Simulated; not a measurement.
## Run report: Ti3O4, single-point calculation (part 3 of 3)

The same run, continued: Ti3O4 (I4/mmm, 14 atoms in the cell); DFT r2SCAN, scalar-relativistic, plane waves, PAW, spin-polarised; cutoff 500 eV, 6×6×6 k-mesh, Gaussian smearing of 0.05 eV, collinear spins. The structure derives from a Materials Project entry.

Geometry of the input (Å; fractional positions):
```
-2.0622  2.0622  -4.0790
-2.0622  2.0622  4.0790
4.1244  4.1244  0.0000
Ti -0.5000  0.0000  0.2500
Ti -0.5000  0.5000  0.0000
Ti -0.0000  0.5000  0.2500
O  -0.2500  -0.2500  0.2500
O  -0.2444  0.2444  0.0000
O  0.2500  0.2500  0.2500
O  -0.7556  0.7556  0.0000
Ti -0.0000  0.5000  0.7500
Ti -0.0000  1.0000  0.5000
Ti 0.5000  1.0000  0.7500
O  0.2500  0.2500  0.7500
O  0.2556  0.7444  0.5000
O  0.7500  0.7500  0.7500
O  -0.2556  1.2556  0.5000
```

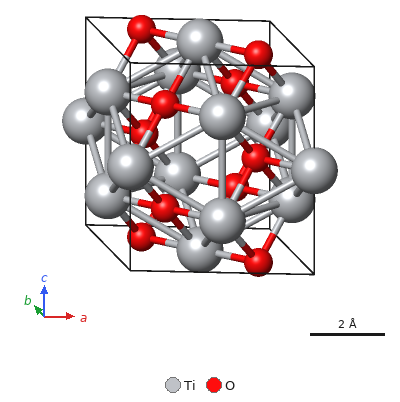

Figure 1. The input geometry (ball-and-stick view of the cell of the calculation, seen slightly off an axis).

## Output, continued
```
--- Forces (eV/Å), atoms counted from 1 ---
  atom   1  Ti    -0.00000001    -0.00000001    -0.00000000
  atom   2  Ti     0.00000056     0.00000056    -0.00000000
  atom   3  Ti    -0.00000001    -0.00000001     0.00000000
  atom   4  O      0.00000012    -0.00000014    -0.00000000
  atom   5  O     -0.00000008    -0.00000008    -0.01249646
  atom   6  O     -0.00000014     0.00000012     0.00000000
  atom   7  O     -0.00000008    -0.00000008     0.01249646
  atom   8  Ti    -0.00000003    -0.00000003    -0.00000000
  atom   9  Ti     0.00000040     0.00000040    -0.00000000
  atom  10  Ti    -0.00000003    -0.00000003     0.00000000
  atom  11  O      0.00000012    -0.00000012    -0.00000000
  atom  12  O      0.00000001     0.00000001    -0.01249647
  atom  13  O     -0.00000012     0.00000012     0.00000000
  atom  14  O      0.00000001     0.00000001     0.01249647
  max |Σ_I F_I| component: 6.96e-7 eV/Å
--- Stress (GPa, compression-positive) ---
       -0.073259      -0.013729      -0.000000
       -0.013729      -0.073259       0.000000
       -0.000000       0.000000       0.014317
  P = ⅓ Tr σ = -0.0441 GPa (-0.441 kbar)
--- Band table (eV; the first three rows and the last of 104) ---
  k-point 0 ↑: bands = ["-45.7764", "-45.7098", "-45.7089", "-45.6651", "-45.5461", "-45.5273", "-21.4609", "-21.3426", "-21.2874", "-21.1750", "-21.1645", "-21.1642", "-21.0101", "-20.9899", "-20.9573", "-20.9571", "-20.9377", "-20.7536", "-20.7522", "-20.7485", "-20.7483", "-20.6855", "-20.6128", "-20.6014", "-8.0573", "-7.3274", "-6.8844", "-6.7581", "-6.6586", "-6.2483", "-5.9717", "-5.7730", "5.3881", "5.8093", "5.9250", "7.0425", "7.1797", "7.3541", "7.4151", "7.5238", "7.5910", "7.5911", "7.6007", "7.6934", "8.0571", "8.2042", "8.2042", "8.2164", "8.8953", "9.0612", "9.0613", "9.2160", "10.3531", "10.6580", "10.6580", "10.9944", "12.1492", "14.3137", "14.3137", "15.4503", "15.4546", "15.4547", "15.7486", "15.7524", "15.8324", "16.0069", "16.1018", "16.1773", "16.2349", "16.2699", "16.5778", "16.5808", "16.6397", "16.6397", "16.8490", "16.9404", "17.1132"]
  k-point 1 ↑: bands = ["-45.7723", "-45.7148", "-45.7060", "-45.6680", "-45.5444", "-45.5282", "-21.4458", "-21.3106", "-21.2756", "-21.2147", "-21.1375", "-21.1352", "-21.0571", "-21.0008", "-20.9696", "-20.9328", "-20.9173", "-20.7806", "-20.7764", "-20.7634", "-20.7418", "-20.6870", "-20.6092", "-20.5993", "-7.9860", "-7.2837", "-6.9757", "-6.7221", "-6.7046", "-6.2765", "-5.9588", "-5.7869", "5.5088", "5.9699", "6.0231", "7.0756", "7.2802", "7.3277", "7.4469", "7.4928", "7.5000", "7.6029", "7.6704", "7.7197", "7.7742", "7.9786", "8.2115", "8.5562", "8.7315", "8.9019", "9.0364", "9.2410", "10.2709", "10.4127", "10.5670", "10.8980", "12.4672", "14.3639", "14.3812", "15.4796", "15.4797", "15.4825", "15.5427", "15.6171", "15.8406", "16.1479", "16.2129", "16.2511", "16.3190", "16.3635", "16.4598", "16.4973", "16.6214", "16.6346", "16.8101", "17.0489", "17.1635"]
  k-point 2 ↑: bands = ["-45.7609", "-45.7279", "-45.6980", "-45.6761", "-45.5401", "-45.5309", "-21.4032", "-21.2744", "-21.2415", "-21.2239", "-21.1249", "-21.1020", "-21.0635", "-21.0290", "-21.0160", "-20.9177", "-20.8677", "-20.8575", "-20.8385", "-20.7889", "-20.7257", "-20.6936", "-20.6016", "-20.5959", "-7.7880", "-7.2100", "-7.1635", "-6.8293", "-6.6237", "-6.3624", "-5.9235", "-5.8242", "5.8470", "6.2688", "6.4632", "6.8660", "7.1655", "7.1803", "7.4065", "7.5340", "7.5671", "7.6431", "7.7511", "7.8379", "7.8542", "7.8980", "7.9883", "8.1841", "8.5023", "8.6642", "9.3170", "9.3511", "9.8840", "10.0417", "10.4333", "10.6705", "13.2044", "14.5176", "14.5738", "15.0599", "15.1094", "15.2028", "15.6135", "15.6702", "15.9269", "16.1756", "16.2700", "16.4138", "16.4319", "16.4597", "16.5844", "16.6115", "16.6159", "16.6521", "16.8793", "16.9132", "17.2533"]
  k-point 51 ↓: bands = ["-45.7324", "-45.7324", "-45.6879", "-45.6879", "-45.5469", "-45.5469", "-21.3097", "-21.3097", "-21.1907", "-21.1907", "-21.1756", "-21.1756", "-21.0519", "-21.0519", "-20.9709", "-20.9709", "-20.8210", "-20.8210", "-20.7860", "-20.7860", "-20.7461", "-20.7461", "-20.6378", "-20.6378", "-7.2246", "-7.2246", "-7.1834", "-7.1834", "-6.3450", "-6.3450", "-6.1227", "-6.1227", "6.5902", "6.5902", "6.5966", "6.5966", "6.8421", "6.8421", "7.1169", "7.1169", "7.5941", "7.5941", "7.8745", "7.8745", "8.3938", "8.3938", "8.3957", "8.3957", "8.5477", "8.5477", "9.2246", "9.2246", "9.5260", "9.5261", "10.4760", "10.4760", "13.7679", "13.7679", "13.8936", "13.8936", "14.2775", "14.2775", "15.9956", "15.9956", "16.4533", "16.4533", "16.4594", "16.4594", "16.6139", "16.6139", "16.8708", "16.8708", "16.8734", "16.8734", "17.2987", "17.2987", "17.9720"]
--- Löwdin populations: 14 sites ---
  site symbol       q [e]    m [muB]
     0     Ti     10.9745    -0.0000
     1     Ti     10.9899     0.0000
     2     Ti     10.9745    -0.0000
     3      O      6.7293    -0.0000
     4      O      6.6970     0.0000
     5      O      6.7293    -0.0000
     6      O      6.6970     0.0000
     7     Ti     10.9745     0.0000
     8     Ti     10.9899    -0.0000
     9     Ti     10.9745     0.0000
    10      O      6.7293     0.0000
    11      O      6.6970    -0.0000
    12      O      6.7293     0.0000
    13      O      6.6970    -0.0000
  spilling = 0.003478 (of n_electrons = 120.000000)
```

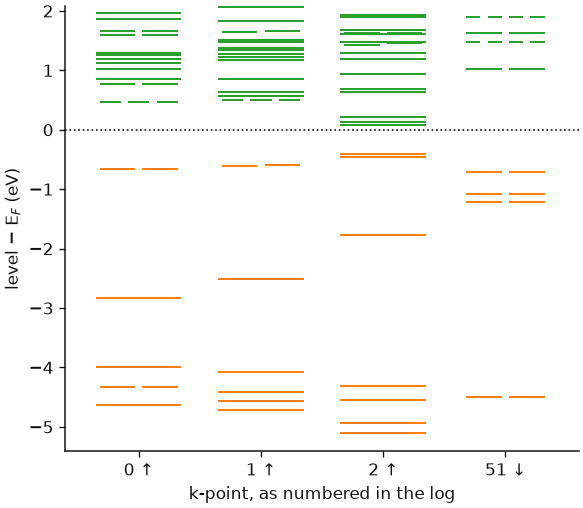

Figure 2. Kohn–Sham levels near the Fermi level (dotted) at the few k-points that the log prints; levels within 0.02 eV of each other stand side by side. The system is metallic on the full mesh.

## Summary

```json
{"quantity": "outcome", "value": "converged"}
{"quantity": "space group (tolerance 0.01 Å)", "value": "I4/mmm (139)"}
{"quantity": "electrons treated", "value": "120"}
{"quantity": "free energy", "value": "−19596.5023 eV"}
{"quantity": "Fermi energy", "value": "14.980 eV"}
{"quantity": "gap on the k-point mesh", "value": "none (metallic)"}
{"quantity": "net moment of the cell", "value": "0.00 μB"}
{"quantity": "integrated absolute moment", "value": "0.00 μB"}
{"quantity": "pressure", "value": "−0.04 GPa"}
{"quantity": "largest force (length of the vector)", "value": "0.012 eV/Å"}
{"quantity": "hardware", "value": "4 threads of Intel Xeon @ 2.70GHz, 189 GiB of memory available, shared host"}
{"quantity": "wall time", "value": "3.6 min (CPU time 13 min)"}
{"quantity": "peak memory", "value": "1.5 GiB"}
```

## Remarks

The program warns: starting moments were lost or changed; no lower state was ruled out.
